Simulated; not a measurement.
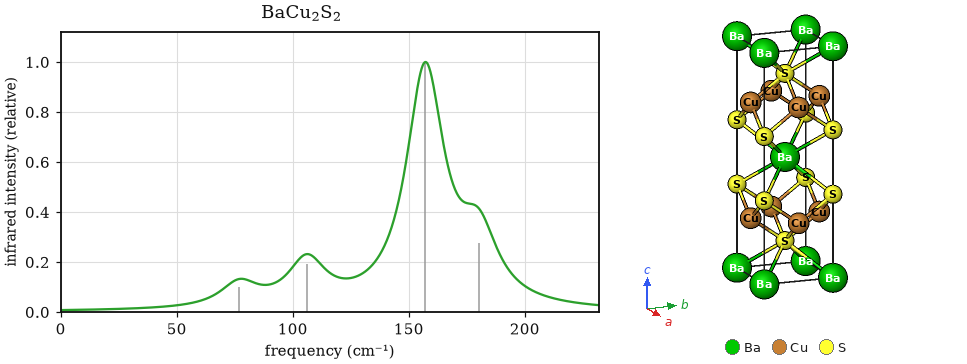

Plotted: infrared spectrum of the zone-centre phonons for BaCu₂S₂, space group I4/mmm (No. 139). Lines are broadened by Lorentzians of 20 cm⁻¹ full width; the spectrum is scaled to its strongest line. These are zero-field (TO) frequencies; inactive modes don't show. The conventional cell is drawn beside the plot.

Structure:
```cif
data_structure
_symmetry_space_group_name_H-M 'P 1'
_symmetry_Int_Tables_number 1
_cell_length_a 6.7684
_cell_length_b 6.7684
_cell_length_c 6.7684
_cell_angle_alpha 147.065
_cell_angle_beta 147.065
_cell_angle_gamma 47.267
_cell_volume 91.30
loop_
_atom_site_label
_atom_site_type_symbol
_atom_site_fract_x
_atom_site_fract_y
_atom_site_fract_z
_atom_site_occupancy
Ba1 Ba 0.00000 0.00000 0.00000 1
Cu1 Cu 0.75000 0.25000 0.50000 1
Cu2 Cu 0.25000 0.75000 0.50000 1
S1 S 0.63896 0.63896 0.00000 1
S2 S 0.36104 0.36104 0.00000 1
```

Calculation: perturbation theory at the zone centre of a relaxed insulator, optical modes (intensities summed over a level), dielectric tensors and Born charges, a negative frequency is imaginary, spin-unpolarised plane waves. Level: PBEsol.

- periodic directions: 3
- potentials: PAW
- wave cutoff: 420 eV
- k mesh: 8×8×8

> Which are the strongest infrared lines?

The strongest infrared line is at 157.1 cm⁻¹, followed by 180.2 (27 % of it), 106.1 (19 % of it) and 77.0 (10 % of it).

Caveats: response not fully shown to be converged on the k mesh.

Run time: the PBEsol phonon run behind this took 6.4 min of wall time on 4 threads of Arm Neoverse V1, with a peak memory of 2.9 GiB. Launch command: `dft run input.yaml --threads 4 --pin off --max-ram 5529MiB --backend cpu --events-out ev --progress --plain --runs-dir out`. The host was shared, so the time is rough. The program was a development build.
